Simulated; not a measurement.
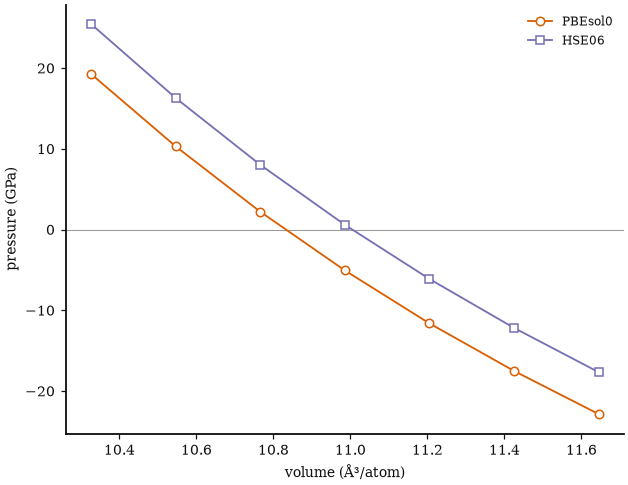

The picture above shows the pressure against volume, with one curve for each functional, for TaC (space group Fm-3m).

Computed with an electronic-structure code: plane-wave DFT, no spin polarisation; energies at scaled volumes of the given cell, shape and fractions fixed, counted from the fit's minimum, third-order Birch-Murnaghan fit. All runs: no spin polarisation.

```
       setting        value
        k mesh        5×5×5
   occupations  Fermi–Dirac
smearing width      0.05 eV
    potentials   built-in PAW
   wave cutoff       420 eV
density cutoff      1680 eV
```

Question: Order the curves by fitted equilibrium volume, smallest first.

Answer: PBEsol0 10.830, HSE06 11.004 Å³/atom.

Question: Order the curves by fitted bulk modulus, smallest first.

Answer: HSE06 350.4, PBEsol0 365.5 GPa.

Limits of the calculation: coarse k mesh.

The computed values:

PBEsol0:
```
volume (Å³/atom)  pressure (GPa)
           10.33           19.27
           10.55           10.31
           10.77            2.21
           10.99           -5.06
           11.21          -11.62
           11.42          -17.51
           11.64          -22.85
```

HSE06:
```
volume (Å³/atom)  pressure (GPa)
           10.33           25.46
           10.55           16.30
           10.77            8.02
           10.99            0.59
           11.21           -6.12
           11.42          -12.18
           11.64          -17.66
```

Wall time of the runs with 2 atoms in the input: PBEsol0 single point (7 runs), 5 to 6.1 s each; HSE06 single point (7 runs), 5.5 to 6.2 s each; PBEsol0 equation of state, 40 s; HSE06 equation of state, 41 s. They ran on 2 threads of Arm Neoverse V2. The times give a sense of scale, and aren't a controlled comparison. The hosts were shared with other jobs. The program was a development build.
